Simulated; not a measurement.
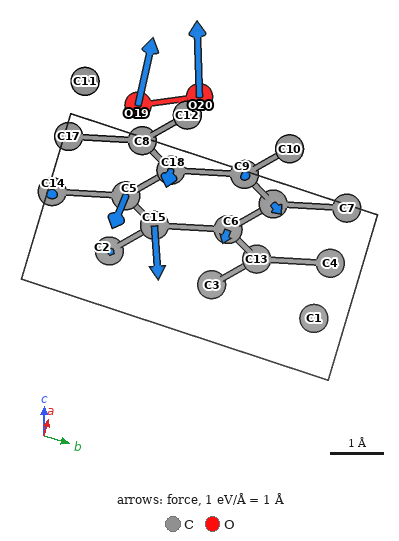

Starting geometry of a slab of composition C9O (cut from the R-3m phase) with the computed forces as blue arrows. Style: ball-and-stick. Shown: the cell of the calculation, outlined in the plane, without the vacuum (origin shifted), from a free direction.

Case: 1 O2 a cell, flat, over a hollow C-C site. The slab is the (0 0 1) face of C with O2 on it. 1 atoms are held fixed.

The calculation used DFT PBE+D3(BJ), scalar-relativistic, plane waves, PAW.

The input:
```yaml
crystal:
  lattice:
    - [7.3951485247, 0.0, 0.0]
    - [-3.6975742623, 6.4043864871, 0.0]
    - [0.0, 0.0, 18.0016100066]
  atoms:
    - { symbol: C, position: [0.5555555556, 0.4444444444, 0.4444046948] }
    - { symbol: C, position: [0.5555555556, 0.7777777778, 0.4444046948] }
    - { symbol: C, position: [0.5555555556, 0.1111111111, 0.4444046948] }
    - { symbol: C, position: [0.8888888889, 0.4444444444, 0.4444046948] }
    - { symbol: C, position: [0.8888888889, 0.7777777778, 0.4444046948] }
    - { symbol: C, position: [0.8888888889, 0.1111111111, 0.4444046948] }
    - { symbol: C, position: [0.2222222222, 0.4444444444, 0.4444046948] }
    - { symbol: C, position: [0.2222222222, 0.7777777778, 0.4444046948] }
    - { symbol: C, position: [0.2222222222, 0.1111111111, 0.4444046948] }
    - { symbol: C, position: [0.4444444444, 0.2222222222, 0.4444941315] }
    - { symbol: C, position: [0.4444444444, 0.5555555556, 0.4444941315] }
    - { symbol: C, position: [0.4444444444, 0.8888888889, 0.4444941315] }
    - { symbol: C, position: [0.7777777778, 0.2222222222, 0.4444941315] }
    - { symbol: C, position: [0.7777777778, 0.5555555556, 0.4444941315] }
    - { symbol: C, position: [0.7777777778, 0.8888888889, 0.4444941315] }
    - { symbol: C, position: [0.1111111111, 0.2222222222, 0.4444941315] }
    - { symbol: C, position: [0.1111111111, 0.5555555556, 0.4444941315] }
    - { symbol: C, position: [0.1111111111, 0.8888888889, 0.4444941315] }
    - { symbol: O, position: [-0.1578122629, -0.1748578656, 0.5661499167], spin: 2.0 }
    - { symbol: O, position: [0.0, 0.0, 0.5661499167] }
basis:
  ecutwfc: 420
kpoints:
  mp_grid: { grid: [3, 3, 1] }
hamiltonian:
  xc: pbe
  dispersion: d3bj
scf:
  occupations: { method: gaussian, width: 0.05 }
output:
  forces: true
  eigenvalues: true
  populations: true
  write_density: true
  write_potential: true
  elf: true
  volumetric_format: npy
magnetization:
  spin_polarized: true
relax:
  adjacent_minimum: "off"
  f_tol: 0.04
  max_steps: 100
  constraints: [{ sites: [0] }]
efield:
  axis: 3
  dipole_correction: true
  ramp_width: 0.04
```

Launched with:
```bash
dft run input.yaml --threads 2 --pin off --max-ram 5120MiB --backend cpu --events-out ev --progress --plain --runs-dir out
```

Question: What follows when this structure is relaxed?

Answer: It isn't relaxed: the largest force vector, on O20, is 1.65 eV/Å. The final displacements follow the starting forces only in part (cosine between the two patterns 0.71). After 11 accepted moves (12 points after the start) the energy has fallen by 0.861 eV per cell of the calculation. Largest force component: 1.6 eV/Å at the start, 0.017 eV/Å at the end. The line search rejected the trial step at point 6 of the run, counted from 0. The largest moves, 1.13 Å, are those of O19 and O20. O20 goes at 33° to the normal (+c side). Largest moves by element: O 1.13 Å, C 0.01 Å. The cell doesn't change. Among the contacts that change: O19–O20 1.235 → 1.225 Å. Cost: 15 min on 2 threads of Arm Neoverse V1, with other jobs on the host, peak memory 1.3 GiB.

Limits of the set-up: the periodic images lie only 7.4 Å apart, so the values are limited by the cell's size.
